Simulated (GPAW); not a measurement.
# Fe4N (Pm-3m) in GPAW: convergence with smearing width (eV)

Aim: find how far smearing width (eV) must go before the results for Fe4N settle, at PBE. This setting moves, with any that are tied to it; all else stays.

All numbers are computed with GPAW 26.7.0; they aren't measurements. Logs are shortened: lines on timing, memory, paths and dates and some standing lists are left out, and cuts for length are marked. The log counts tension as positive stress, the text compression.

### 1 The structure

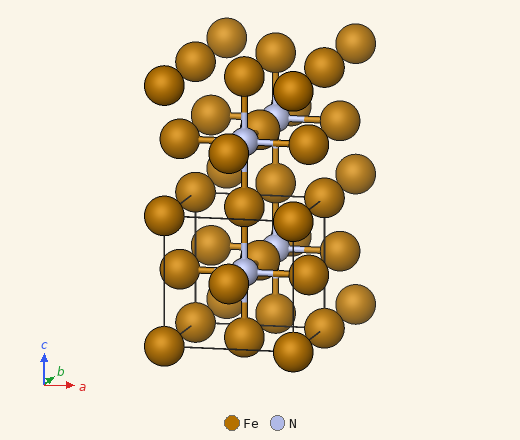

The structure, seen slightly off an axis (iron orange, nitrogen light blue).

The cell comes from a database or a generator and needn't be the stable form of this composition.

### 2 With smearing width (eV) 0.5

File run.py:

```python
from ase import Atoms
from ase.dft.bandgap import bandgap
from ase.io import write
from ase.units import GPa
from gpaw import GPAW, PW

atoms = Atoms(['Fe', 'Fe', 'Fe', 'Fe', 'N'],
              cell=[[3.673673, 0.0, 0.0],
                    [0.0, 3.673673, 0.0],
                    [0.0, 0.0, 3.673673]],
              scaled_positions=[[0.0, 0.0, 0.0],
                                [0.5, 0.0, 0.5],
                                [0.5, 0.5, 0.0],
                                [0.0, 0.5, 0.5],
                                [0.5, 0.5, 0.5]],
              pbc=True)
atoms.set_initial_magnetic_moments([3.0, 3.0, 3.0, 3.0, 0.0])

calc = GPAW(mode=PW(800),
            xc='PBE',
            kpts={'size': (6, 6, 6), 'gamma': True},
            occupations={'name': 'methfessel-paxton', 'width': 0.5},
            nbands=39,
            convergence={'density': 1e-05, 'energy': 1e-05},
            maxiter=100,
            txt='gpaw.txt')
atoms.calc = calc
energy = atoms.get_potential_energy()
forces = atoms.get_forces()
stress = atoms.get_stress()
calc.write('gs.gpw')
write('result.traj', atoms)
print(f'Energy: {energy:.6f} eV')
print('Forces (eV/A):')
print(forces.round(4))
print('Stress (GPa):', (stress / GPa).round(3))
print('Moments:', calc.get_magnetic_moments().round(3))
print('Fermi level:', round(calc.get_fermi_level(), 4), 'eV')
print(f'Gap: {bandgap(calc)[0]:.4f} eV, direct: {bandgap(calc, direct=True)[0]:.4f} eV')
```

Potentials or basis: GPAW PAW data sets (gpaw-data 1.2.1), pw.

Run with:

```console
> OMP_NUM_THREADS=1 python run.py
```

Run time: 1.9 min. Hardware: 1 thread of Arm Neoverse V1, shared host; peak memory 0.24 GiB.

What came out:

- Free energy: -44.6777 eV
- Pressure: 19.9 GPa
- Band gap on the k mesh: none (metal or under the smearing width)
- Net moment: 7.78 μB per cell
- Site moments: Fe +2.85, +1.65; N +0.00 μB

### 3 With smearing width (eV) 0.3

Edit run.py of step 2 so:

```diff
@@ -21,3 +21,3 @@
             kpts={'size': (6, 6, 6), 'gamma': True},
-            occupations={'name': 'methfessel-paxton', 'width': 0.5},
+            occupations={'name': 'methfessel-paxton', 'width': 0.3},
             nbands=39,
```

Potentials or basis: GPAW PAW data sets (gpaw-data 1.2.1), pw.

Run with:

```console
> OMP_NUM_THREADS=1 python run.py
```

Wall time 1.9 min (1 thread of Arm Neoverse V1, shared host); peak memory 0.24 GiB.

What came out:

| Quantity | Value |
| --- | --- |
| Free energy | -44.4546 eV |
| Pressure | 20.0 GPa |
| Band gap on the k mesh | none (metal or under the smearing width) |
| Net moment | 7.98 μB per cell |
| Site moments | Fe +2.90, +1.70; N +0.00 μB |

### 4 With smearing width (eV) 0.2

Edit run.py of step 3 so:

```diff
@@ -21,3 +21,3 @@
             kpts={'size': (6, 6, 6), 'gamma': True},
-            occupations={'name': 'methfessel-paxton', 'width': 0.3},
+            occupations={'name': 'methfessel-paxton', 'width': 0.2},
             nbands=39,
```

Run with:

```console
> OMP_NUM_THREADS=1 python run.py
```

Wall time 2 min (1 thread of Arm Neoverse V1, shared host); peak memory 0.24 GiB.

It converged, with:

```yaml
Free_energy: -44.3822 eV
Pressure: 19.1 GPa
Band_gap_on_the_k_mesh: none (metal or under the smearing width)
Net_moment: 7.82 μB per cell
Site_moments: Fe +2.92, +1.65; N -0.00 μB
```

### 5 With smearing width (eV) 0.15

Edit run.py of step 4 so:

```diff
@@ -21,3 +21,3 @@
             kpts={'size': (6, 6, 6), 'gamma': True},
-            occupations={'name': 'methfessel-paxton', 'width': 0.2},
+            occupations={'name': 'methfessel-paxton', 'width': 0.15},
             nbands=39,
```

Run with:

```console
> OMP_NUM_THREADS=1 python run.py
```

Run time: 2.2 min. Hardware: 1 thread of Arm Neoverse V1, shared host; peak memory 0.24 GiB.

Results (log left out):

```yaml
Free_energy: -44.3567 eV
Pressure: 18.3 GPa
Band_gap_on_the_k_mesh: none (metal or under the smearing width)
Net_moment: 7.67 μB per cell
Site_moments: Fe +2.93, +1.60; N -0.00 μB
```

### 6 With smearing width (eV) 0.1

Edit run.py of step 5 so:

```diff
@@ -21,3 +21,3 @@
             kpts={'size': (6, 6, 6), 'gamma': True},
-            occupations={'name': 'methfessel-paxton', 'width': 0.15},
+            occupations={'name': 'methfessel-paxton', 'width': 0.1},
             nbands=39,
```

Potentials or basis: GPAW PAW data sets (gpaw-data 1.2.1), pw.

Run with:

```console
> OMP_NUM_THREADS=1 python run.py
```

It took 2.5 min on 1 thread of Arm Neoverse V1, shared host; peak memory 0.24 GiB.

Results (log left out):

```
Free energy            : -44.3397 eV
Pressure               : 17.6 GPa
Band gap on the k mesh : none (metal or under the smearing width)
Net moment             : 7.51 μB per cell
Site moments           : Fe +2.94, +1.54; N -0.01 μB
```

### 7 With smearing width (eV) 0.05

Edit run.py of step 6 so:

```diff
@@ -21,3 +21,3 @@
             kpts={'size': (6, 6, 6), 'gamma': True},
-            occupations={'name': 'methfessel-paxton', 'width': 0.1},
+            occupations={'name': 'methfessel-paxton', 'width': 0.05},
             nbands=39,
```

Run with:

```console
> OMP_NUM_THREADS=1 python run.py
```

Run time: 3.7 min. Hardware: 1 thread of Arm Neoverse V1, shared host; peak memory 0.24 GiB.

Results (log left out):

* Free energy: -44.3310 eV
* Pressure: 17.2 GPa
* Band gap on the k mesh: none (metal or under the smearing width)
* Net moment: 7.40 μB per cell
* Site moments: Fe +2.95, +1.51; N -0.01 μB

### 8 With smearing width (eV) 0.025

Edit run.py of step 7 so:

```diff
@@ -21,3 +21,3 @@
             kpts={'size': (6, 6, 6), 'gamma': True},
-            occupations={'name': 'methfessel-paxton', 'width': 0.05},
+            occupations={'name': 'methfessel-paxton', 'width': 0.025},
             nbands=39,
```

Potentials or basis: GPAW PAW data sets (gpaw-data 1.2.1), pw.

Run with:

```console
> OMP_NUM_THREADS=1 python run.py
```

gpaw.txt:

```text
__  _  _
 | _ |_)|_||  |
 |__||  | ||/\| - 26.7.0

Input parameters:
  mode=PW(ecut=800.0),
  convergence={'density': 1e-05, 'energy': 1e-05},
  kpts=MonkhorstPack(size=(6, 6, 6), gamma=True),
  maxiter=100,
  nbands=39,
  occupations=Occupations(name='methfessel-paxton', width=0.025),
  xc=XC(name='PBE')

Diagonalizing LCAO Hamiltonian
Converting LCAO to pw mode
   .--------.
  /|        |
 * |        |
 |Fe   N    |
 | |        |
 | .-Fe-----.
 |/    Fe  /
 Fe-------*

Atoms  # Å, Bohr magnetons
|   | symbol |        x |        y |        z |    initial magnetic moments |
|---|--------|----------|----------|----------|-----------------------------|
| 0 |     Fe | 0.000000 | 0.000000 | 0.000000 | ( 0.0000,  0.0000,  3.0000) |
| 1 |     Fe | 1.836836 | 0.000000 | 1.836836 | ( 0.0000,  0.0000,  3.0000) |
| 2 |     Fe | 1.836836 | 1.836836 | 0.000000 | ( 0.0000,  0.0000,  3.0000) |
| 3 |     Fe | 0.000000 | 1.836836 | 1.836836 | ( 0.0000,  0.0000,  3.0000) |
| 4 |      N | 1.836836 | 1.836836 | 1.836836 | ( 0.0000,  0.0000,  0.0000) |

Unit cell  # Å
| periodic |        x |        y |        z |  lengths |    angles |
|----------|----------|----------|----------|----------|-----------|
|      yes | 3.673673 | 0.000000 | 0.000000 | 3.673673 | 90.000000 |
|      yes | 0.000000 | 3.673673 | 0.000000 | 3.673673 | 90.000000 |
|      yes | 0.000000 | 0.000000 | 3.673673 | 3.673673 | 90.000000 |

Number of symmetries: 48
Symmetry operations  # r_c * U_cc + t_c -> r_c
|    | kind |            matrix            |
|----|------|------------------------------|
|  0 |  E   |  1, 0, 0,  0, 1, 0,  0, 0, 1 |
|  1 |  σ   |  1, 0, 0,  0, 1, 0,  0, 0,-1 |
|  2 |  σ   |  1, 0, 0,  0, 0, 1,  0, 1, 0 |
|  3 |  C4  |  1, 0, 0,  0, 0, 1,  0,-1, 0 |
|  4 |  C4  |  1, 0, 0,  0, 0,-1,  0, 1, 0 |
|  5 |  σ   |  1, 0, 0,  0, 0,-1,  0,-1, 0 |
|  6 |  σ   |  1, 0, 0,  0,-1, 0,  0, 0, 1 |
|  7 |  C2  |  1, 0, 0,  0,-1, 0,  0, 0,-1 |
|  8 |  σ   |  0, 1, 0,  1, 0, 0,  0, 0, 1 |
|  9 |  C2  |  0, 1, 0,  1, 0, 0,  0, 0,-1 |
| 10 |  C3  |  0, 1, 0,  0, 0, 1,  1, 0, 0 |
| 11 |  S6  |  0, 1, 0,  0, 0, 1, -1, 0, 0 |
| 12 |  S6  |  0, 1, 0,  0, 0,-1,  1, 0, 0 |
| 13 |  C3  |  0, 1, 0,  0, 0,-1, -1, 0, 0 |
| 14 |  C4  |  0, 1, 0, -1, 0, 0,  0, 0, 1 |
| 15 |  S4  |  0, 1, 0, -1, 0, 0,  0, 0,-1 |
| 16 |  C3  |  0, 0, 1,  1, 0, 0,  0, 1, 0 |
| 17 |  S6  |  0, 0, 1,  1, 0, 0,  0,-1, 0 |
| 18 |  σ   |  0, 0, 1,  0, 1, 0,  1, 0, 0 |
| 19 |  C4  |  0, 0, 1,  0, 1, 0, -1, 0, 0 |
| 20 |  C2  |  0, 0, 1,  0,-1, 0,  1, 0, 0 |
| 21 |  S4  |  0, 0, 1,  0,-1, 0, -1, 0, 0 |
| 22 |  S6  |  0, 0, 1, -1, 0, 0,  0, 1, 0 |
| 23 |  C3  |  0, 0, 1, -1, 0, 0,  0,-1, 0 |
| 24 |  S6  |  0, 0,-1,  1, 0, 0,  0, 1, 0 |
| 25 |  C3  |  0, 0,-1,  1, 0, 0,  0,-1, 0 |
| 26 |  C4  |  0, 0,-1,  0, 1, 0,  1, 0, 0 |
| 27 |  σ   |  0, 0,-1,  0, 1, 0, -1, 0, 0 |
| 28 |  S4  |  0, 0,-1,  0,-1, 0,  1, 0, 0 |
| 29 |  C2  |  0, 0,-1,  0,-1, 0, -1, 0, 0 |
[... 147 lines left out ...]
- Maximum [total energy] change in last 3 cyles: 1e-05 eV / valence electron
- Maximum integral of absolute [eigenst]ate change: 4e-08 eV^2 / valence electron
maximum number of iterations: 100

SCF iterations
|iter     | |      energy | eigst |  dens |  magmom |
|---------|-|-------------|-------|-------|---------|
|iter:   1| |  -44.528073 | +0.53 |       | +12.0173|
|iter:   2| |  -44.327943 | -1.56 | -0.99 | +11.9284|
|iter:   3| |  -44.519563 | -1.42 | -1.02 | +10.9556|
|iter:   4| |  -46.086822 | -1.65 | -1.05 | +10.7827|
|iter:   5| |  -44.088292 | -1.78 | -0.71 | +10.6584|
|iter:   6| |  -44.227089 | -2.82 | -1.32 |  +9.9004|
|iter:   7| |  -44.278810 | -2.90 | -1.54 |  +9.2117|
|iter:   8| |  -44.280635 | -4.31 | -1.98 |  +9.0111|
|iter:   9| |  -44.287857 | -3.80 | -2.02 |  +8.8080|
|iter:  10| |  -44.291452 | -4.04 | -2.23 |  +8.6772|
|iter:  11| |  -44.298519 | -4.15 | -2.28 |  +8.4295|
|iter:  12| |  -44.308422 | -4.07 | -2.10 |  +8.0930|
|iter:  13| |  -44.298047 | -3.95 | -2.10 |  +8.4261|
|iter:  14| |  -44.310574 | -3.81 | -2.13 |  +8.0455|
|iter:  15| |  -44.327256 | -3.34 | -2.16 |  +7.3307|
|iter:  16| |  -44.313857 | -3.38 | -2.30 |  +6.8304|
|iter:  17| |  -44.328952 | -3.31 | -2.01 |  +7.5509|
|iter:  18| |  -44.322639 | -4.24 | -2.15 |  +7.6797|
|iter:  19| |  -44.328546 | -4.00 | -2.29 |  +7.4210|
|iter:  20| |  -44.327956 | -5.39 | -2.99 |  +7.4888|
|iter:  21| |  -44.328622 | -4.89 | -2.56 |  +7.3892|
|iter:  22| |  -44.328620 | -6.43 | -3.29 |  +7.4003|
|iter:  23| |  -44.328621c| -7.31 | -3.56 |  +7.4016|
|iter:  24| |  -44.328623c| -7.04 | -3.80 |  +7.3944|
|iter:  25| |  -44.328625c| -7.44c| -3.88 |  +7.3987|
|iter:  26| |  -44.328626c| -7.92c| -4.62 |  +7.3980|
|iter:  27| |  -44.328626c| -8.30c| -5.20c|  +7.3982|

Converged in 27 steps
Energy contributions relative to reference atoms: (reference = -139959.539904)

Energy contributions:
  Kinetic:          59.280001
  Coulomb:         -50.666965
  Zero:              0.549463
  External:          0.000000
  Xc:              -53.490552
  Entropy:          -0.001146
  Spinorbit:         0.000000
  ----------------------------
  Free energy:     -44.329199
  Extrapolated:    -44.328626

dipole moment: (-17.918736, -17.918736, -17.918736)  # |e|*Ang

Total magnetic moment: (0.000000, 0.000000, 7.398172)

Local magnetic moments
|        x |        y |         z |
|----------|----------|-----------|
| 0.000000 | 0.000000 |  2.953666 |  # Fe   0
| 0.000000 | 0.000000 |  1.506186 |  # Fe   1
| 0.000000 | 0.000000 |  1.506186 |  # Fe   2
| 0.000000 | 0.000000 |  1.506186 |  # Fe   3
| 0.000000 | 0.000000 | -0.009460 |  # N    4

Fermi level: 11.070
Eigenvalues  # (at kpt = [0.000, 0.000, 0.000])
| band index |      eig [eV] | occ [0-1] |      eig [eV] | occ [0-1] |
|------------|---------------|-----------|---------------|-----------|
|          0 |        -7.277 |     1.000 |        -7.207 |     1.000 |
|        ... |               |           |               |           |
|         12 |         8.474 |     1.000 |        10.380 |     1.000 |
|         13 |         9.600 |     1.000 |        11.008 |     1.000 |
|         14 |         9.600 |     1.000 |        11.008 |     1.000 |
|         15 |        10.223 |     1.000 |        12.560 |     0.000 |
|         16 |        10.223 |     1.000 |        12.560 |     0.000 |
|         17 |        10.821 |     1.000 |        12.560 |     0.000 |
|         18 |        10.821 |     1.000 |        12.761 |     0.000 |
|         19 |        10.821 |     1.000 |        12.761 |     0.000 |
|         20 |        10.864 |     1.000 |        12.838 |     0.000 |
|         21 |        10.864 |     1.000 |        13.239 |     0.000 |
|         22 |        10.864 |     1.000 |        13.239 |     0.000 |
|         23 |        10.922 |     1.000 |        13.239 |     0.000 |
|         24 |        14.289 |     0.000 |        15.379 |     0.000 |
|         25 |        16.095 |     0.000 |        16.297 |     0.000 |
|         26 |        16.095 |     0.000 |        16.297 |     0.000 |
|        ... |               |           |               |           |
|         38 |        29.695 |     0.000 |        37.263 |     0.000 |

No gap
No difference between direct/indirect transitions

Forces  # eV/Ang
|        x |        y |       z |
|----------|----------|---------|
| -0.00000 | -0.00000 | 0.00000 |  # Fe   0
| -0.00000 |  0.00000 | 0.00000 |  # Fe   1
| -0.00000 |  0.00000 | 0.00000 |  # Fe   2
|  0.00000 | -0.00000 | 0.00000 |  # Fe   3
| -0.00000 |  0.00000 | 0.00000 |  # N    4

Stress tensor  # eV/Ang^3
|         x |         y |         z |
|-----------|-----------|-----------|
| -0.106927 |  0.000000 |  0.000000 |
|  0.000000 | -0.106927 |  0.000000 |
|  0.000000 |  0.000000 | -0.106927 |

# Writing to gs.gpw (mode='')
```

stdout:

```text
Energy: -44.328626 eV
Forces (eV/A):
[[-0. -0.  0.]
 [-0.  0.  0.]
 [-0.  0.  0.]
 [ 0. -0.  0.]
 [-0.  0.  0.]]
Stress (GPa): [-17.132 -17.132 -17.132   0.      0.      0.   ]
Moments: [ 2.954  1.506  1.506  1.506 -0.009]
Fermi level: 11.0696 eV
Gap: 0.0000 eV, direct: 0.0000 eV
```

It took 3 min on 1 thread of Arm Neoverse V1, shared host; peak memory 0.24 GiB.

What came out:

```
Free energy            : -44.3292 eV
Pressure               : 17.1 GPa
Band gap on the k mesh : none (metal or under the smearing width)
Net moment             : 7.40 μB per cell
Site moments           : Fe +2.95, +1.51; N -0.01 μB
```

### 9 With smearing width (eV) 0.01

Edit run.py of step 8 so:

```diff
@@ -21,3 +21,3 @@
             kpts={'size': (6, 6, 6), 'gamma': True},
-            occupations={'name': 'methfessel-paxton', 'width': 0.025},
+            occupations={'name': 'methfessel-paxton', 'width': 0.01},
             nbands=39,
```

Potentials or basis: GPAW PAW data sets (gpaw-data 1.2.1), pw.

Run with:

```console
> OMP_NUM_THREADS=1 python run.py
```

Run time: 11 min. Hardware: 1 thread of Arm Neoverse V1, shared host.

The calculation hadn't finished when its time ran out.

### 10 Summary

| smearing width (eV) | energy less the tightest run, at zero smearing (meV/atom) | pressure (GPa) | largest site moment (μB) | SCF cycles | CPU time (s) | peak memory (GiB) |
| --- | --- | --- | --- | --- | --- | --- |
| 0.5 | -0.17 | 19.94 | 2.85 | 17 | 120 | 0.24 |
| 0.3 | 0.40 | 19.97 | 2.90 | 16 | 110 | 0.24 |
| 0.2 | 1.04 | 19.07 | 2.92 | 18 | 120 | 0.24 |
| 0.15 | 0.80 | 18.31 | 2.93 | 19 | 130 | 0.24 |
| 0.1 | 0.34 | 17.59 | 2.94 | 22 | 150 | 0.24 |
| 0.05 | 0.03 | 17.15 | 2.95 | 33 | 220 | 0.24 |
| 0.025 | 0.00 | 17.13 | 2.95 | 27 | 180 | 0.24 |
| 0.01 | timed out after 650 s | - | - | - | - | - |

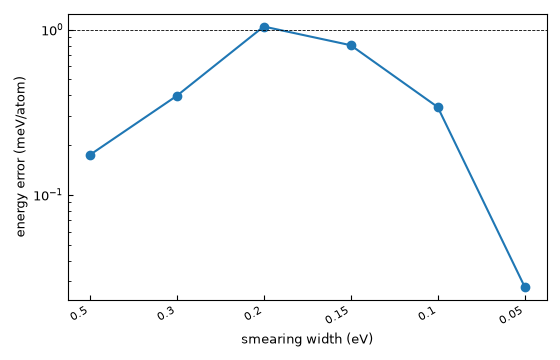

Size of the energy error against the tightest run, which is left out; errors under 0.01 meV/atom are drawn at 0.01, and the dashed line marks 1 meV/atom.

Against the tightest run, the energy stays within 1 meV/atom from 0.15 on; the pressure stays within 0.1 GPa from 0.05 on; the largest site moment stays within 0.02 μB from 0.1 on. Narrower smearing needs a denser k mesh, so at a fixed mesh the narrowest width isn't the most accurate. The tightest run that finished is the yardstick and may itself not be fully converged.

Caveats: so large a pressure means that the cell lies far from this level's equilibrium, or that cutoff or potentials fall short; only a ferromagnetic start was run, and an antiferromagnetic order may lie lower in energy.
